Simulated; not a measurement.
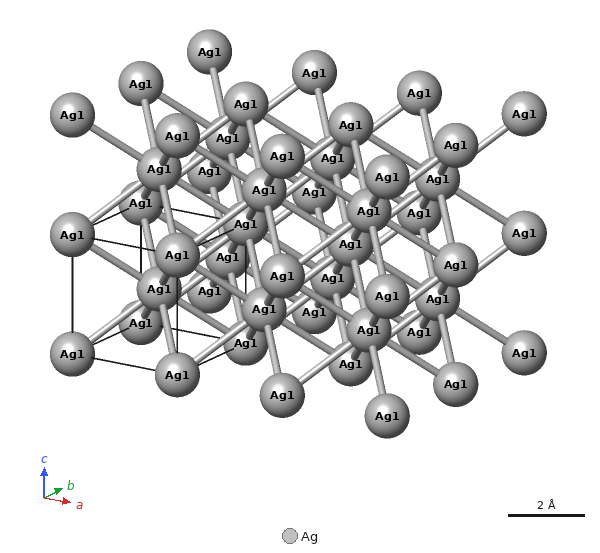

This is a symmetric starting cell of Ag. The picture is a ball-and-stick view of the conventional cell (2 times the calculation's cell), repeated 3 × 2 × 2 with one cell outlined, seen from a free direction. Lengths and directions refer to the drawn axes.

All numbers below come from DFT PBE, scalar-relativistic, plane waves, PAW. Set-up: plane-wave cutoff 420 eV; k-point mesh 18 × 18 × 18; occupations gaussian; smearing width 0.1 eV; no spin polarisation.

Change: The cell is strained by +8.1 % along [1 1 −1] and −3.9 % across it (volume −0.1 %), the atoms keeping their fractional coordinates. No relaxation follows. The starting cell wasn't computed here and needn't be at equilibrium, so pressure and forces aren't due to the change alone.

Input
```yaml
crystal:
  lattice:
    - [-1.6575580021, 1.5251056821, 1.6575580021]
    - [1.5251056821, -1.6575580021, 1.6575580021]
    - [1.7900103221, 1.7900103221, -1.7900103221]
  atoms:
    - { symbol: Ag, position: [0.0, 0.0, 0.0] }
basis:
  ecutwfc: 420
kpoints:
  mp_grid: { grid: [18, 18, 18] }
hamiltonian:
  xc: pbe
scf:
  occupations: { method: gaussian, width: 0.1 }
output:
  forces: true
  stress: true
  eigenvalues: true
```

Run as
```bash
dft run input.yaml --threads 1 --pin off --max-ram 1331MiB --backend cpu --events-out ev --progress --plain --runs-dir out
```

**Predict the response.**

The pressure is 0.6 GPa (not all of it need come from the change, since the unchanged cell can be under pressure at this level too). The principal stresses (compression positive) are −4.7 GPa along [1 1 −1] and 3.2 GPa across it. All forces vanish by symmetry. Some distances before and after: Ag–Ag 2.868 → 2.797 to 3.100 Å. The space group (tolerance 0.01 Å) goes from Im-3m (No. 229) to R-3m (No. 166).

Drawn alike, the variant:

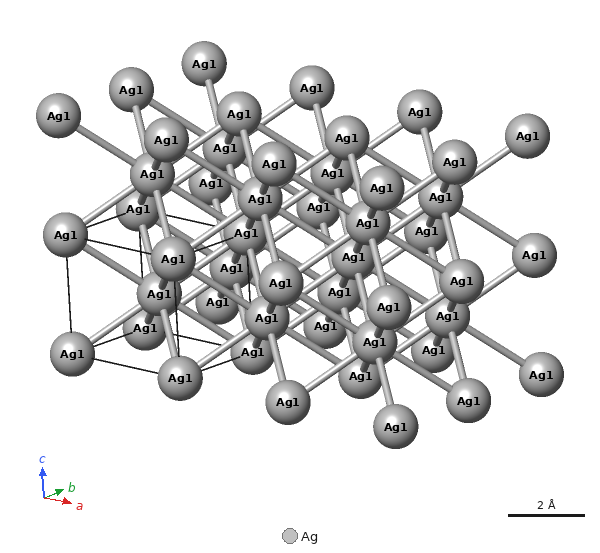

Timing: the PBE single point behind this needed 15 s of wall time on one thread (processor not recorded). The program was a development build.
